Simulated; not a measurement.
**BaF₂: field-gradient calculation**

The run: field-gradient calculation of BaF₂ (3 atoms in the cell). Method and program: DFT, PBE, plane-wave PAW, default files, with spin-orbit coupling.

It belongs to a series of runs on one base structure; here: spin-orbit coupling at the relaxed positions. Figures and captions count atoms from 1; the log counts them from 0 in places.

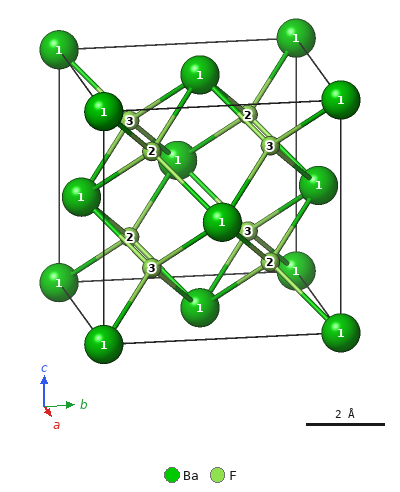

**Figure 1.** The structure (ball-and-stick view of the cell 4 times as large as that of the calculation, set on its symmetry axes, seen slightly off an axis; atoms are numbered from 1 in the order of the input). Near neighbours in the crystal (not all of them lie inside the picture): Ba has 8 F at 2.68 Å; F has 4 Ba at 2.68 Å.

### Input
```yaml
crystal:
  lattice:
    - [0.0, 3.10005, 3.10005]
    - [3.10005, 0.0, 3.10005]
    - [3.10005, 3.10005, 0.0]
  atoms:
    - { symbol: Ba, position: [0.0, 0.0, 0.0] }
    - { symbol: F, position: [0.25, 0.25, 0.25] }
    - { symbol: F, position: [0.75, 0.75, 0.75] }
kpoints:
  mp_grid: { grid: [7, 7, 7] }
scf:
  occupations: { method: fermi_dirac, width: 0.02 }
hamiltonian:
  xc: pbe
  pseudopotentials: { kind: paw_fr }
output:
  forces: true
  stress: true
  populations: true
  efg: { quadrupole_moments_barn: { Ba: 0.236 }, contact_densities: true }
magnetization:
  noncollinear: true
  spin_orbit: true
```

Hardware: 1 thread of Arm Neoverse V1, 112 GiB of memory available, shared host.

Launch command:
```bash
dft run input.yaml --threads 1 --pin off --max-ram 3072MiB --backend cpu --events-out ev --progress --plain --runs-dir out
```

### The program's output
```
Engine: dft, aarch64-unknown-linux-gnu
Pseudopotentials: kind: paw_fr
Pseudopotential: Ba, paw_fr, valence charge 10, recommended cutoff 420 eV (normal), Ba.paw#standard-fr
Pseudopotential: F, paw_fr, valence charge 7, recommended cutoff 420 eV (normal), F.paw#standard-fr
Functional definition: PBE
  parameter kappa = 0.804
  parameter beta = 0.06672455060314922
  exchange = pbe_x(kappa = kappa, mu = beta*pi^2/3)
  correlation = pbe_c(beta = beta)
non-collinear run that drives no moment, with spin-orbit: no starting moment large enough to seed its density (crystal.atoms[].spin), no starting occupations that ask for one, no magnetisation constraint and no magnetic field, so the semilocal B_xc is pinned to zero
Crystal: 3 atoms, lattice volume = 59.585 Å³
Basis set: ecut = 420 eV, 1211 PW (Γ), exchange–correlation on 60×60×60 points (8 copies of the dense FFT grid, shifted against one another)
Bands: 32, of which v1, the nominal top of the filled ones, is band 24 counted from 1 (23 counted from 0)
Symmetry: 48 space group operations + 48 with time reversal
Magnetic group: BNS 225.117 (UNI 1619), of the structure as read, at distance tolerance 3.9e-5 Å
k-points: 20 of 343
Projection manifold: j_resolved (fully-relativistic pseudo-atomic orbitals)
Non-local potential: Ba, projectors of the file, l = 0: 3, l = 1: 4, l = 2: 4, l = 3: 4
Non-local potential: F, projectors of the file, l = 0: 2, l = 1: 4, l = 2: 2
PAW form: soft (Blöchl's): semilocal exchange-correlation on the pseudo side does not see the compensation charge
PAW one-centre angular grid: Ba, 194 points (default); XC on 64 Gauss nodes
PAW one-centre angular grid: F, 110 points (default); XC on 64 Gauss nodes
Initial density: superposition of atomic densities (chi_scale 0.1, normalization cell, long waves kept (reshape's long-wave potential 0.00 eV rms))
Initial wavefunctions: pseudopotential atomic-orbital guess
Functional: x = pbe(κ = 0.804, μ = 0.2195149727645171), c = pbe(β = 0.06672455060314922)
SCF iter   1: F=—  HF=-7579.994622 eV  |F-HF|=—  |Δ(HF+E_count)|=         —  Δρ=1.41e-1  dr2=1.06e1  dr2_m=0.00e0 (ungated)  ethr=3.10e-3  |M|=0.00e0 ∫|m|=0.00e0 μB  |m|>n=0.0e0 m-floor=0.0e0 τ_xc=0.0e0  β_m=0.30  ⟨swp⟩=16.6  Hψ=2752  notcnv=0
preconditioner: auto → none  [insulator: Δε(μ)=4.387 eV  Ē_g=13.701 eV  σ=0.020 eV  W_gap=1.00  n_scr=14 (ndim 8)  ℏωp=22.6 eV  f_vac=0.000  D(μ)=0.00/eV (n_scr^D=0)  ε∞_Penn≈3.7]
SCF iter   2: F=—  HF=-7577.276185 eV  |F-HF|=—  |Δ(HF+E_count)|=    2.72e0  Δρ=2.94e-2  dr2=6.68e-1  dr2_m=0.00e0 (ungated)  ethr=3.10e-3  |M|=0.00e0 ∫|m|=0.00e0 μB  |m|>n=0.0e0 m-floor=0.0e0 τ_xc=0.0e0  β_m=0.30  ⟨swp⟩=4.7  Hψ=956  notcnv=0  defer=42
SCF iter   3: F=—  HF=-7577.159328 eV  |F-HF|=—  |Δ(HF+E_count)|=   1.17e-1  Δρ=1.46e-2  dr2=2.19e-1  dr2_m=0.00e0 (ungated)  ethr=2.78e-3  |M|=0.00e0 ∫|m|=0.00e0 μB  |m|>n=0.0e0 m-floor=0.0e0 τ_xc=0.0e0  β_m=0.50  ⟨swp⟩=3.2  Hψ=546  notcnv=0  defer=42
SCF iter   4: F=—  HF=-7577.163446 eV  |F-HF|=—  |Δ(HF+E_count)|=   4.12e-3  Δρ=3.29e-3  dr2=5.99e-3  dr2_m=0.00e0 (ungated)  ethr=9.14e-4  |M|=0.00e0 ∫|m|=0.00e0 μB  |m|>n=0.0e0 m-floor=0.0e0 τ_xc=0.0e0  β_m=0.65  ⟨swp⟩=3.0  Hψ=614  notcnv=0  defer=42
SCF iter   5: F=—  HF=-7577.170003 eV  |F-HF|=—  |Δ(HF+E_count)|=   6.56e-3  Δρ=6.74e-4  dr2=3.02e-4  dr2_m=0.00e0 (ungated)  ethr=2.49e-5  |M|=0.00e0 ∫|m|=0.00e0 μB  |m|>n=0.0e0 m-floor=0.0e0 τ_xc=0.0e0  β_m=0.67  ⟨swp⟩=3.7  Hψ=638  notcnv=0  defer=42
SCF iter   6: F=—  HF=-7577.169935 eV  |F-HF|=—  |Δ(HF+E_count)|=   6.82e-5  Δρ=9.94e-5  dr2=7.52e-6  dr2_m=0.00e0 (ungated)  ethr=1.26e-6  |M|=0.00e0 ∫|m|=0.00e0 μB  |m|>n=0.0e0 m-floor=0.0e0 τ_xc=0.0e0  β_m=0.84  ⟨swp⟩=2.5  Hψ=492  notcnv=0  defer=42
SCF iter   7: F=—  HF=-7577.169935 eV  |F-HF|=—  |Δ(HF+E_count)|=   5.60e-7  Δρ=3.32e-5  dr2=9.22e-7  dr2_m=0.00e0 (ungated)  ethr=3.13e-8  |M|=0.00e0 ∫|m|=0.00e0 μB  |m|>n=0.0e0 m-floor=0.0e0 τ_xc=0.0e0  β_m=0.76  ⟨swp⟩=2.0  Hψ=485  notcnv=0  defer=42
SCF iter   8: F=-7577.169934 eV  HF=-7577.169934 eV  |F-HF|=6.33e-8  |Δ(HF+E_count)|=   3.12e-7  Δρ=9.19e-6  dr2=7.14e-8  dr2_m=0.00e0 (ungated)  ethr=4.17e-10  |M|=0.00e0 ∫|m|=0.00e0 μB  |m|>n=0.0e0 m-floor=0.0e0 τ_xc=0.0e0  ⟨swp⟩=13.8  Hψ=2316  notcnv=0
SCF 1 converged in 8 iterations: F = -7577.169934 eV  dr2 = 7.14e-8
  greatest PAW one-centre occupation: 0.955 electrons in one spin orbital (limit 2), on the Ba atom at site 0 (counted from 0), in its partial waves of l = 0
```

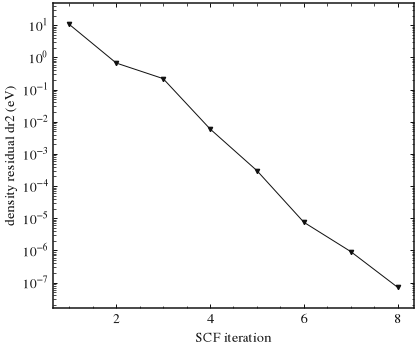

**Figure 2.** Convergence of the self-consistent field: density residual dr2 against the SCF iteration. The residual falls at every step.

```
SCF converged after 8 iterations
Magnetization: |M| = 0.0000 μB,  M = (+0.0000, +0.0000, +0.0000) μB
Absolute magnetization: 0.0000 μB (∫|m|)
  site 0: m = (+0.0000, +0.0000, +0.0000) μB, |m| = 0.0000 μB  (R = 1.11 Å)
  site 1: m = (+0.0000, +0.0000, +0.0000) μB, |m| = 0.0000 μB  (R = 1.11 Å)
  site 2: m = (+0.0000, +0.0000, +0.0000) μB, |m| = 0.0000 μB  (R = 1.11 Å)
Free energy (F): -7577.169934 eV
Harris-Foulkes:  -7577.169934 eV  (|F-HF|=6.33e-8)
Internal energy: -7577.169934 eV  (E = F + TS)
E sigma→0 (E₀):  -7577.169934 eV
Fermi energy:    6.586243 eV
--- Per-component energies (eV) ---
  E_band       = -101.897241
  E_kinetic    = 583.888279
  E_local      = -1550.400872  (includes V_loc(G=0)·N_el)
  E_nonlocal   = 203.496813
  E_hartree    = 586.060811
  E_xc         = -330.103913
  E_vxc        = -343.160669  (∫ρ·V_xc dr)
  E_paw        = -5631.174179  (= ΣΔE_a)
  E_vpaw       = -167.854566  (= ΣTr[D̂ρ^β])
  E_aug_tail   = 0.004137  (compensation charges beyond the density's cutoff)
  E_ewald      = -1438.941011
  E_smearing   = -0.000000  (= −TS)
  E_closure    = 0.000000  (closes the sum)
  Σ components = -7577.169934   (vs F -7577.169934, Δ=0.00e0)
--- Forces (eV/Å), atoms counted from 1 ---
  atom   1  Ba    -0.00000000     0.00000000    -0.00000000
  atom   2  F      0.00000000     0.00000000    -0.00000000
  atom   3  F      0.00000000     0.00000000    -0.00000000
  max |Σ_I F_I| component: 1.16e-17 eV/Å
--- Stress (GPa, compression-positive) ---
        1.266815       0.000000       0.000000
        0.000000       1.266815       0.000000
        0.000000       0.000000       1.266815
  P = ⅓ Tr σ = 1.2668 GPa (12.668 kbar)
--- PAW observables at the nuclei: V_zz in 10²¹ V/m², potentials from the cell's mean, atoms counted from 1 ---
  atom   1  Ba V_zz =    -0.000000   η = 0.0000   by run symmetry: forbidden   C_q = -0.0000 MHz
            electrostatic potential = -9634.294790 V   contact ρ = 2073172.126005 e/Å³
  atom   2  F  V_zz =    +0.000000   η = 0.0000   by run symmetry: forbidden
            electrostatic potential = -739.590518 V   contact ρ = 3127.280226 e/Å³
  atom   3  F  V_zz =    +0.000000   η = 0.0000   by run symmetry: forbidden
            electrostatic potential = -739.590518 V   contact ρ = 3127.280226 e/Å³
--- Band table (eV; the first three rows and the last of 20) ---
  k-point 0: bands = ["-19.8192", "-19.8192", "-15.8043", "-15.8043", "-15.7338", "-15.7338", "-6.0978", "-6.0978", "-4.0613", "-4.0613", "-4.0613", "-4.0613", "1.6236", "1.6236", "1.6655", "1.6655", "1.6655", "1.6655", "2.9467", "2.9467", "3.0758", "3.0758", "3.0758", "3.0758", "9.9601", "9.9601", "12.4025", "12.4025", "12.4025", "12.4025", "14.5677", "14.5677"]
  k-point 1: bands = ["-19.7801", "-19.7801", "-15.8239", "-15.8239", "-15.7822", "-15.7822", "-6.1187", "-6.1187", "-4.1062", "-4.1062", "-4.0983", "-4.0983", "1.7183", "1.7183", "1.7521", "1.7521", "1.8600", "1.8600", "2.8665", "2.8665", "2.9956", "2.9956", "3.0552", "3.0552", "10.4089", "10.4089", "12.3800", "12.3800", "12.3806", "12.3806", "14.3292", "14.3292"]
  k-point 2: bands = ["-19.6881", "-19.6881", "-15.9223", "-15.9223", "-15.8412", "-15.8412", "-6.1631", "-6.1631", "-4.1971", "-4.1971", "-4.1782", "-4.1782", "1.8941", "1.8941", "1.9306", "1.9306", "2.3237", "2.3237", "2.6494", "2.6494", "2.9186", "2.9186", "3.0264", "3.0264", "11.3452", "11.3452", "12.3637", "12.3637", "12.3678", "12.3678", "13.7562", "13.7562"]
  k-point 19: bands = ["-19.5252", "-19.5252", "-16.0350", "-16.0350", "-15.9977", "-15.9977", "-6.2405", "-6.2405", "-4.4180", "-4.4180", "-4.2112", "-4.2112", "1.9354", "1.9354", "2.4934", "2.4934", "2.6368", "2.6368", "2.7949", "2.7949", "2.8973", "2.8973", "2.9663", "2.9663", "10.7548", "10.7548", "12.8165", "12.8165", "12.9752", "12.9752", "13.3714", "13.3714"]
--- Löwdin populations: 3 sites ---
  site symbol       q [e]
     0     Ba      8.2027
     1      F      7.7876
     2      F      7.7876
  spilling = 0.009251 (of n_electrons = 24.000000)
```

### File populations.tsv
```
# site	symbol	l	j	q
# orbitals = lowdin
# n_electrons = 24.000000
# spilling = 0.009251
0	Ba	0_5S	0.5	1.964442
0	Ba	0_6S	0.5	0.268470
0	Ba	1_5P	0.5	1.991471
0	Ba	1_5P	1.5	3.978290
1	F	0_2S	0.5	1.948311
1	F	1_2P	0.5	1.947730
1	F	1_2P	1.5	3.891608
2	F	0_2S	0.5	1.948311
2	F	1_2P	0.5	1.947730
2	F	1_2P	1.5	3.891608
```

### Summary

- outcome: converged
- space group (tolerance 0.01 Å): Fm-3m (225)
- electrons treated: 24
- free energy: −7577.1699 eV
- Fermi energy: 6.586 eV
- gap on the k-point mesh: 6.83 eV
- net moment of the cell: 0.00 μB
- integrated absolute moment: 0.00 μB
- pressure: 1.27 GPa
- field gradient V_zz (10²¹ V/m²): zero at all sites
- largest force (length of the vector): under 0.001 eV/Å
- wall time: 17 s
- peak memory: 0.56 GiB
